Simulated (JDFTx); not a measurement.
# Hf (Fm-3m) in JDFTx: equation of state

Aim: energy against volume of Hf in PBE, for its equilibrium volume and stiffness.

Program: JDFTx 1.7.0 (patched build). These are calculated values, not measurements. Logs are shortened: lines on timing, memory, paths and dates and some standing lists are left out, and cuts for length are marked. The log counts tension as positive stress, the text compression.

## (1) Starting point

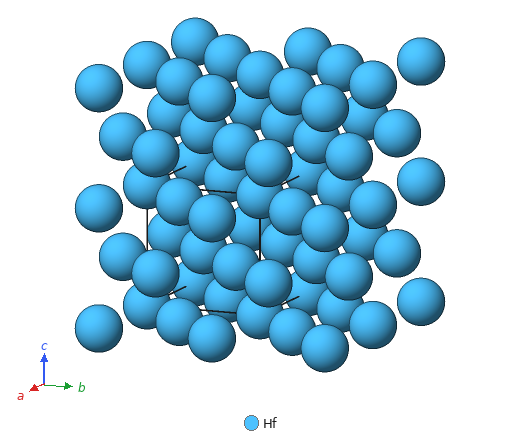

The structure, seen slightly off an axis (hafnium blue).

This isn't the form of Hf at room conditions, which is hcp.

## (2) Equation of state, PBE, 20.57 Å³/atom (volume scaled by 0.94)

Hf.in reads:

```
lattice \
    0.0000000000     4.1095518032     4.1095518032 \
    4.1095518032     0.0000000000     4.1095518032 \
    4.1095518032     4.1095518032     0.0000000000
coords-type Lattice
ion Hf     0.0000000000     0.0000000000     0.0000000000 1

ion-species pseudo/Hf.upf
elec-cutoff 29
elec-ex-corr gga-PBE
kpoint-folding 10 10 10
elec-smearing Fermi 0.0018374661
elec-n-bands 11
electronic-SCF nIterations 100 energyDiffThreshold 1e-08
electronic-minimize nIterations 30 energyDiffThreshold 1e-7
forces-output-coords Cartesian

dump-name run.$VAR
dump End Ecomponents EigStats BandEigs Kpoints Forces Stress ElecDensity Dtot KEdensity
```

Potentials or basis: PseudoDojo-SR-PBE-0.5-standard.

Command:

```sh
> jdftx -c 1 -i Hf.in -o Hf.out
```

What it wrote:

```text
*************** JDFTx 1.7.0 (patched build) ***************

[... 9 lines left out ...]
---------- Initializing the Grid ----------
R =
[            0      4.10955      4.10955  ]
[      4.10955            0      4.10955  ]
[      4.10955      4.10955            0  ]
unit cell volume = 138.808
G =
[  -0.764461   0.764461   0.764461  ]
[   0.764461  -0.764461   0.764461  ]
[   0.764461   0.764461  -0.764461  ]
Minimum fftbox size, Smin = [  32  32  32  ]
Chosen fftbox size, S = [  32  32  32  ]

---------- Exchange Correlation functional ----------
Initalized PBE GGA exchange.
Initalized PBE GGA correlation.

---------- Setting up pseudopotentials ----------
Width of ionic core gaussian charges (only for fluid interactions / plotting) set to 0

Reading pseudopotential file 'pseudo/Hf.upf':
  'Hf' pseudopotential, 'PBE' functional
  Generated using ONCVPSP code by D. R. Hamann
  12 valence electrons, 4 orbitals, 8 projectors, 1001 radial grid points, with lMax = 3
    5S    l: 0   occupation:  2.0   eigenvalue: -2.462799
    5P    l: 1   occupation:  6.0   eigenvalue: -1.307320
    5D    l: 2   occupation:  2.0   eigenvalue: -0.098817
    6S    l: 0   occupation:  2.0   eigenvalue: -0.187732
  Core radius for overlap checks: 2.38 bohrs.

Initialized 1 species with 1 total atoms.

Folded 1 k-points by 10x10x10 to 1000 k-points.

---------- Setting up k-points, bands, fillings ----------
Reduced to 47 k-points under symmetry.
Computing the number of bands and number of electrons
Calculating initial fillings.
nElectrons:  12.000000   nBands: 11   nStates: 47

----- Setting up reduced wavefunction bases (one per k-point) -----
average nbasis = 1035.691 , ideal nbasis = 1035.391

---------- Setting up ewald sum ----------
Optimum gaussian width for ewald sums = 2.095061 bohr.
Real space sum over 2197 unit cells with max indices [  6  6  6  ]
Reciprocal space sum over 2197 terms with max indices [  6  6  6  ]

---------- Allocating electronic variables ----------
Initializing wave functions:  linear combination of atomic orbitals
Note: number of bands (11) exceeds available atomic orbitals (10)
Hf pseudo-atom occupations:   s ( 2 2 )  p ( 6 )  d ( 2 )
	FillingsUpdate:  mu: +0.602381360  nElectrons: 12.000000
LCAOMinimize: Iter:   0  F: -50.0596928681430953  |grad|_K:  7.457e-05  alpha:  1.000e+00
	FillingsUpdate:  mu: +0.602615433  nElectrons: 12.000000
LCAOMinimize: Iter:   1  F: -50.0597067110828604  |grad|_K:  2.919e-06  alpha:  8.756e-01  linmin: -2.217e-04  cgtest:  5.388e-03
	FillingsUpdate:  mu: +0.602611708  nElectrons: 12.000000
LCAOMinimize: Iter:   2  F: -50.0597067349740641  |grad|_K:  4.857e-08  alpha:  9.860e-01  linmin:  2.558e-03  cgtest: -3.280e-02
	FillingsUpdate:  mu: +0.602611760  nElectrons: 12.000000
LCAOMinimize: Iter:   3  F: -50.0597067349763947  |grad|_K:  1.606e-08  alpha:  6.481e-01  linmin: -1.033e-01  cgtest:  9.961e-01
LCAOMinimize: Encountered beta<0, resetting CG.
LCAOMinimize: Converged (|Delta F|<1.000000e-06 for 2 iters).

-------- Electronic minimization -----------
Will mix electronic density at each iteration.
	FillingsUpdate:  mu: +0.602611760  nElectrons: 12.000000
	FillingsUpdate:  mu: +0.589550749  nElectrons: 12.000000
SCF: Cycle:  0   F: -50.080053595532199   dF: -2.035e-02   |Residual|: 3.341e-02   |deigs|: 5.444e-02
	FillingsUpdate:  mu: +0.586808144  nElectrons: 12.000000
SCF: Cycle:  1   F: -50.080718545274962   dF: -6.649e-04   |Residual|: 1.750e-02   |deigs|: 8.176e-03
	FillingsUpdate:  mu: +0.584262472  nElectrons: 12.000000
SCF: Cycle:  2   F: -50.080895451138502   dF: -1.769e-04   |Residual|: 3.614e-03   |deigs|: 6.936e-03
	FillingsUpdate:  mu: +0.584727538  nElectrons: 12.000000
SCF: Cycle:  3   F: -50.080896227795805   dF: -7.767e-07   |Residual|: 1.810e-03   |deigs|: 1.582e-03
	FillingsUpdate:  mu: +0.584487733  nElectrons: 12.000000
SCF: Cycle:  4   F: -50.080898909530006   dF: -2.682e-06   |Residual|: 2.701e-04   |deigs|: 6.989e-04
	FillingsUpdate:  mu: +0.584430648  nElectrons: 12.000000
SCF: Cycle:  5   F: -50.080898893503907   dF: +1.603e-08   |Residual|: 3.600e-04   |deigs|: 2.092e-04
	FillingsUpdate:  mu: +0.584465390  nElectrons: 12.000000
SCF: Cycle:  6   F: -50.080898981786710   dF: -8.828e-08   |Residual|: 1.393e-05   |deigs|: 1.387e-04
	FillingsUpdate:  mu: +0.584465729  nElectrons: 12.000000
SCF: Cycle:  7   F: -50.080898982255405   dF: -4.687e-10   |Residual|: 1.127e-05   |deigs|: 2.896e-05
	FillingsUpdate:  mu: +0.584463244  nElectrons: 12.000000
SCF: Cycle:  8   F: -50.080898982059452   dF: +1.960e-10   |Residual|: 2.536e-05   |deigs|: 1.489e-05
	FillingsUpdate:  mu: +0.584447568  nElectrons: 12.000000
SCF: Cycle:  9   F: -50.080898963237246   dF: +1.882e-08   |Residual|: 1.583e-04   |deigs|: 6.169e-05
	FillingsUpdate:  mu: +0.584461646  nElectrons: 12.000000
SCF: Cycle: 10   F: -50.080898980774982   dF: -1.754e-08   |Residual|: 4.120e-05   |deigs|: 4.907e-05
	FillingsUpdate:  mu: +0.584461970  nElectrons: 12.000000
SCF: Cycle: 11   F: -50.080898981255253   dF: -4.803e-10   |Residual|: 3.624e-05   |deigs|: 8.091e-06
	FillingsUpdate:  mu: +0.584459325  nElectrons: 12.000000
SCF: Cycle: 12   F: -50.080898979969447   dF: +1.286e-09   |Residual|: 5.872e-05   |deigs|: 1.037e-05
	FillingsUpdate:  mu: +0.584462876  nElectrons: 12.000000
SCF: Cycle: 13   F: -50.080898981834771   dF: -1.865e-09   |Residual|: 2.730e-05   |deigs|: 1.381e-05
	FillingsUpdate:  mu: +0.584464047  nElectrons: 12.000000
SCF: Cycle: 14   F: -50.080898982238566   dF: -4.038e-10   |Residual|: 1.563e-05   |deigs|: 7.201e-06
SCF: Converged (|Delta E|<1.000000e-08 for 2 iters).

Setting wave functions to eigenvectors of Hamiltonian

# Stress tensor in Cartesian coordinates [Eh/a0^3]:
[  -0.00038012            0            0  ]
[            0  -0.00038012            0  ]
[            0            0  -0.00038012  ]

# Ionic positions in lattice coordinates:
ion Hf   0.000000000000000   0.000000000000000   0.000000000000000 1

# Forces in Cartesian coordinates:
force Hf   0.000000000000000   0.000000000000000   0.000000000000000 1

# Energy components:
   Eewald =      -40.1637557019171894
       EH =        6.6603158618431815
     Eloc =      -25.9379403178728509
      Enl =        2.7307548539316020
      Exc =      -14.2954398193573002
 Exc_core =        6.3282712027835712
       KE =       14.5972634474687446
-------------------------------------
     Etot =      -50.0805304731202483
       TS =        0.0003685091183154
-------------------------------------
        F =      -50.0808989822385655

IonicMinimize: Iter:   0  F: -50.080898982238566  |grad|_K:  0.000e+00
IonicMinimize: Converged (|grad|_K<1.000000e-04).

#--- Lowdin population analysis ---
# oxidation-state Hf +0.056

Dumping 'run.eigStats' ...
	eMin: -1.676206 at state 0 ( [ +0.000000 +0.000000 +0.000000 ] spin 0 )
	HOMO: +0.584011 at state 3 ( [ +0.000000 +0.000000 +0.300000 ] spin 0 )
	mu  : +0.584464
	LUMO: +0.587831 at state 20 ( [ +0.000000 +0.200000 -0.300000 ] spin 0 )
	eMax: +1.155803 at state 22 ( [ +0.000000 +0.300000 +0.300000 ] spin 0 )
	HOMO-LUMO gap: +0.003820
	Optical gap  : +0.017480 at state 20 ( [ +0.000000 +0.200000 -0.300000 ] spin 0 )
Done!
```

It took 20 s on 1 thread of Intel Xeon 6975P-C (Granite Rapids), shared host; peak memory 0.07 GiB.

Results:

```
Free energy            : -1362.7707 eV
Pressure               : 11.2 GPa
Band gap on the k mesh : none (metal or under the smearing width)
```

## (3) Equation of state, PBE, 21.01 Å³/atom (volume scaled by 0.96)

Edit Hf.in of step 2 so:

```diff
@@ -1,5 +1,5 @@
 lattice \
-    0.0000000000     4.1095518032     4.1095518032 \
-    4.1095518032     0.0000000000     4.1095518032 \
-    4.1095518032     4.1095518032     0.0000000000
+    0.0000000000     4.1384932625     4.1384932625 \
+    4.1384932625     0.0000000000     4.1384932625 \
+    4.1384932625     4.1384932625     0.0000000000
 coords-type Lattice
```

Potentials or basis: PseudoDojo-SR-PBE-0.5-standard.

Command:

```sh
> jdftx -c 1 -i Hf.in -o Hf.out
```

Run time: 16 s. Hardware: 1 thread of Intel Xeon 6975P-C (Granite Rapids), shared host; peak memory 0.07 GiB.

Results (log left out):

| Quantity | Value |
| --- | --- |
| Free energy | -1362.7972 eV |
| Pressure | 8.3 GPa |
| Band gap on the k mesh | none (metal or under the smearing width) |

## (4) Equation of state, PBE, 21.44 Å³/atom (volume scaled by 0.98)

Edit Hf.in of step 3 so:

```diff
@@ -1,5 +1,5 @@
 lattice \
-    0.0000000000     4.1384932625     4.1384932625 \
-    4.1384932625     0.0000000000     4.1384932625 \
-    4.1384932625     4.1384932625     0.0000000000
+    0.0000000000     4.1670354973     4.1670354973 \
+    4.1670354973     0.0000000000     4.1670354973 \
+    4.1670354973     4.1670354973     0.0000000000
 coords-type Lattice
```

Command:

```sh
> jdftx -c 1 -i Hf.in -o Hf.out
```

Wall time 13 s (1 thread of Intel Xeon 6975P-C (Granite Rapids), shared host); peak memory 0.07 GiB.

Results (log left out):

| Property | Result |
| --- | --- |
| Free energy | -1362.8161 eV |
| Pressure | 5.6 GPa |
| Band gap on the k mesh | none (metal or under the smearing width) |

## (5) Equation of state, PBE, 21.88 Å³/atom

Edit Hf.in of step 4 so:

```diff
@@ -1,5 +1,5 @@
 lattice \
-    0.0000000000     4.1670354973     4.1670354973 \
-    4.1670354973     0.0000000000     4.1670354973 \
-    4.1670354973     4.1670354973     0.0000000000
+    0.0000000000     4.1951919967     4.1951919967 \
+    4.1951919967     0.0000000000     4.1951919967 \
+    4.1951919967     4.1951919967     0.0000000000
 coords-type Lattice
```

Command:

```sh
> jdftx -c 1 -i Hf.in -o Hf.out
```

Run time: 13 s. Hardware: 1 thread of Intel Xeon 6975P-C (Granite Rapids), shared host; peak memory 0.07 GiB.

The run converged. Its results:

```
Free energy            : -1362.8280 eV
Pressure               : 3.2 GPa
Band gap on the k mesh : none (metal or under the smearing width)
```

## (6) Equation of state, PBE, 22.32 Å³/atom (volume scaled by 1.02)

Edit Hf.in of step 5 so:

```diff
@@ -1,5 +1,5 @@
 lattice \
-    0.0000000000     4.1951919967     4.1951919967 \
-    4.1951919967     0.0000000000     4.1951919967 \
-    4.1951919967     4.1951919967     0.0000000000
+    0.0000000000     4.2229755348     4.2229755348 \
+    4.2229755348     0.0000000000     4.2229755348 \
+    4.2229755348     4.2229755348     0.0000000000
 coords-type Lattice
```

Potentials or basis: PseudoDojo-SR-PBE-0.5-standard.

Command:

```sh
> jdftx -c 1 -i Hf.in -o Hf.out
```

Wall time 16 s (1 thread of Intel Xeon 6975P-C (Granite Rapids), shared host); peak memory 0.07 GiB.

The run converged. Its results:

```yaml
Free_energy: -1362.8337 eV
Pressure: 1.0 GPa
Band_gap_on_the_k_mesh: none (metal or under the smearing width)
```

## (7) Equation of state, PBE, 22.76 Å³/atom (volume scaled by 1.04)

Edit Hf.in of step 6 so:

```diff
@@ -1,5 +1,5 @@
 lattice \
-    0.0000000000     4.2229755348     4.2229755348 \
-    4.2229755348     0.0000000000     4.2229755348 \
-    4.2229755348     4.2229755348     0.0000000000
+    0.0000000000     4.2503982223     4.2503982223 \
+    4.2503982223     0.0000000000     4.2503982223 \
+    4.2503982223     4.2503982223     0.0000000000
 coords-type Lattice
```

Command:

```sh
> jdftx -c 1 -i Hf.in -o Hf.out
```

It took 11 s on 1 thread of Intel Xeon 6975P-C (Granite Rapids), shared host; peak memory 0.07 GiB.

Results (log left out):

```yaml
Free_energy: -1362.8336 eV
Pressure: -1.0 GPa
Band_gap_on_the_k_mesh: none (metal or under the smearing width)
```

## (8) Equation of state, PBE, 23.20 Å³/atom (volume scaled by 1.06)

Edit Hf.in of step 7 so:

```diff
@@ -1,5 +1,5 @@
 lattice \
-    0.0000000000     4.2503982223     4.2503982223 \
-    4.2503982223     0.0000000000     4.2503982223 \
-    4.2503982223     4.2503982223     0.0000000000
+    0.0000000000     4.2774715524     4.2774715524 \
+    4.2774715524     0.0000000000     4.2774715524 \
+    4.2774715524     4.2774715524     0.0000000000
 coords-type Lattice
```

Potentials or basis: PseudoDojo-SR-PBE-0.5-standard.

Command:

```sh
> jdftx -c 1 -i Hf.in -o Hf.out
```

What it wrote:

```text
*************** JDFTx 1.7.0 (patched build) ***************

Input parsed successfully to the following command list (including defaults):
[... the input with its defaults ...]

---------- Setting up symmetries ----------

Found 48 point-group symmetries of the bravais lattice
Found 48 space-group symmetries with basis
Applied RMS atom displacement 0 bohrs to make symmetries exact.

---------- Initializing the Grid ----------
R =
[            0      4.27747      4.27747  ]
[      4.27747            0      4.27747  ]
[      4.27747      4.27747            0  ]
unit cell volume = 156.528
G =
[  -0.734451   0.734451   0.734451  ]
[   0.734451  -0.734451   0.734451  ]
[   0.734451   0.734451  -0.734451  ]
Minimum fftbox size, Smin = [  32  32  32  ]
Chosen fftbox size, S = [  32  32  32  ]

---------- Exchange Correlation functional ----------
Initalized PBE GGA exchange.
Initalized PBE GGA correlation.

---------- Setting up pseudopotentials ----------
Width of ionic core gaussian charges (only for fluid interactions / plotting) set to 0
[... 63 lines left out ...]
	FillingsUpdate:  mu: +0.509239661  nElectrons: 12.000000
SCF: Cycle:  8   F: -50.083015220768061   dF: -1.834e-09   |Residual|: 2.801e-05   |deigs|: 2.919e-06
SCF: Converged (|Delta E|<1.000000e-08 for 2 iters).

Setting wave functions to eigenvectors of Hamiltonian

# Stress tensor in Cartesian coordinates [Eh/a0^3]:
[  9.69698e-05            0            0  ]
[            0  9.69698e-05            0  ]
[            0            0  9.69698e-05  ]

# Ionic positions in lattice coordinates:
ion Hf   0.000000000000000   0.000000000000000   0.000000000000000 1

# Forces in Cartesian coordinates:
force Hf  -0.000000000000000   0.000000000000000  -0.000000000000000 1

# Energy components:
   Eewald =      -38.5870560788386641
       EH =        7.2564278290372775
     Eloc =      -27.9999954665442488
      Enl =        2.7261497997082778
      Exc =      -14.2361941722044367
 Exc_core =        6.3282709666473433
       KE =       14.4298670015071853
-------------------------------------
     Etot =      -50.0825301206872737
       TS =        0.0004851000807853
-------------------------------------
        F =      -50.0830152207680612

IonicMinimize: Iter:   0  F: -50.083015220768061  |grad|_K:  0.000e+00
IonicMinimize: Converged (|grad|_K<1.000000e-04).

#--- Lowdin population analysis ---
# oxidation-state Hf +0.088

Dumping 'run.eigStats' ...
	eMin: -1.763297 at state 0 ( [ +0.000000 +0.000000 +0.000000 ] spin 0 )
	HOMO: +0.508775 at state 3 ( [ +0.000000 +0.000000 +0.300000 ] spin 0 )
	mu  : +0.509240
	LUMO: +0.509643 at state 10 ( [ +0.000000 +0.100000 +0.500000 ] spin 0 )
	eMax: +1.037038 at state 15 ( [ +0.000000 +0.200000 +0.200000 ] spin 0 )
	HOMO-LUMO gap: +0.000868
	Optical gap  : +0.020834 at state 20 ( [ +0.000000 +0.200000 -0.300000 ] spin 0 )
Done!
```

It took 11 s on 1 thread of Intel Xeon 6975P-C (Granite Rapids), shared host; peak memory 0.08 GiB.

What came out:

| Item | Value |
| --- | --- |
| Free energy | -1362.8283 eV |
| Pressure | -2.9 GPa |
| Band gap on the k mesh | none (metal or under the smearing width) |

## (9) Equation of state, PBE

Potentials or basis: PseudoDojo-SR-PBE-0.5-standard.

No new run: the results of the series are fitted here.

Results:

```
Equilibrium volume                      : 22.53 Å³/atom
Bulk modulus                            : 103 GPa
Pressure derivative of the bulk modulus : 4.0
```

Energy against volume, from the lowest point:
| volume (Å³/atom) | energy (meV/atom) |
| --- | --- |
| 20.569 | 62.98 |
| 21.007 | 36.43 |
| 21.444 | 17.55 |
| 21.882 | 5.62 |
| 22.320 | 0.00 |
| 22.757 | 0.10 |
| 23.195 | 5.39 |

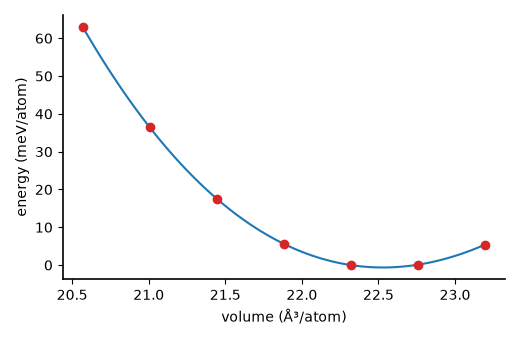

E(V) and its fit.

The run has no spin-orbit coupling, so splittings on Hf are missing. Zero-point motion and thermal expansion aren't in these numbers.
